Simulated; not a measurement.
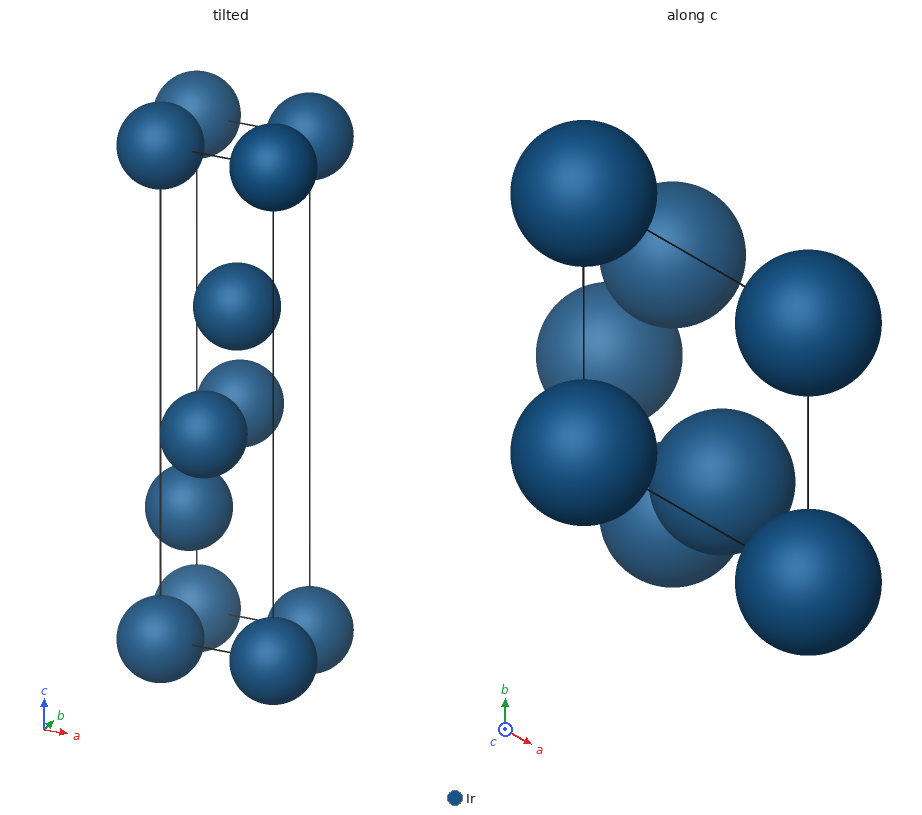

The figure gives a spheres-only picture of the atoms, viewed slightly off an axis and along the c axis. The unit cell is outlined; an atom on or near a face, edge or corner is repeated at each equivalent position.

Ir, a = 2.73 Å, b = 2.73 Å, c = 8.84 Å, α = 90.00°, β = 90.00°, γ = 120.00°.

Level of theory and settings: unnamed code, DFT r2SCAN, scalar-relativistic, plane waves, PAW, a plane-wave cutoff of 500 eV, k-grid 12×12×4, Gaussian smearing of 0.15 eV, no spin polarisation.

Question: Classify it as metallic or gapped, with the value.

Answer: No gap: in this calculation bands cross the Fermi level.

Question: What pressure does the calculation give for this cell?

Answer: The computed pressure is 55.7 GPa (compressed: it would expand). The stress isn't hydrostatic: its largest component is 105.1 GPa in size.

The cell started as a structure listed in the Materials Project. The cell was then strained or its atoms displaced on purpose. It went into a calculation with the program.

At this level of theory the run's own cell isn't at rest (compressed, at 56 GPa and forces up to 13.6 eV/Å), so its distances can differ from those at equilibrium, the more so the softer the solid.

Timing: the r2SCAN single point behind this (4 atoms in its input) needed 1.7 min of wall time on 2 threads of Intel Xeon at 2.5 GHz (Skylake/Cascade Lake), with a peak memory of 0.87 GiB. The command was `dft run input.yaml --threads 2 --pin off --max-ram 5120MiB --backend cpu --events-out ev --progress --plain --runs-dir out`. The host was shared, so the time is rough. The program was a development build.
